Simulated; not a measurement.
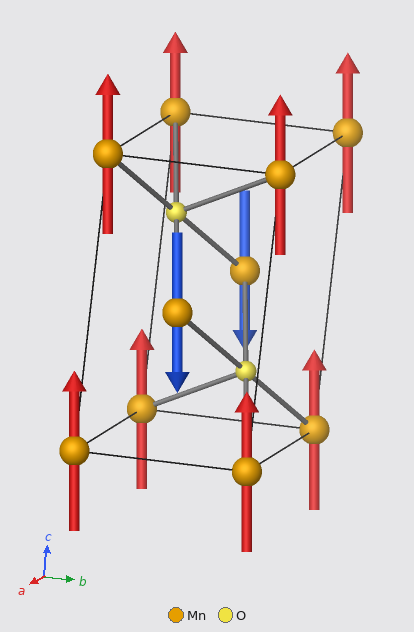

This ball-and-stick model is shown slightly off an axis. The lines enclose the cell (the run's own, in a reduced setting); boundary atoms appear with their images. Arrows are the site magnetic moments above 0.25 μB (those induced on non-metal atoms are left out); longer means larger, and red and blue are up and down (without spin-orbit coupling the axis itself is arbitrary).

This is the state reached for MnO. Electronic-structure method: DFT PBE+U, scalar-relativistic, plane waves, PAW. Parameters: a kinetic-energy cutoff of 420 eV, k-points about 0.20 Å⁻¹ apart, Gaussian smearing of 0.05 eV, U_eff = 3.90 eV on Mn d, collinear spins.

Question: Characterise the magnetic order.

Answer: Antiferromagnetic (within this cell). Site moments: 1 Mn +4.3 μB and 1 Mn −4.3 μB. The net spin moment of the whole cell is 0.0 μB.

The model was built from a structure as deposited in the Crystallography Open Database. The cell was then strained or its atoms displaced on purpose. It was the input of a calculation with the program.

Cost: a run of the PBE+U single point behind this (4 atoms in its input) took 16 s on 4 threads of Arm Neoverse V2, with a peak memory of 0.92 GiB. Launch command: `dft run input.yaml --threads 4 --pin off --max-ram 7168MiB --backend cpu --events-out ev --progress --plain --runs-dir out`. The host was shared, so the time is rough. The program was a development build.
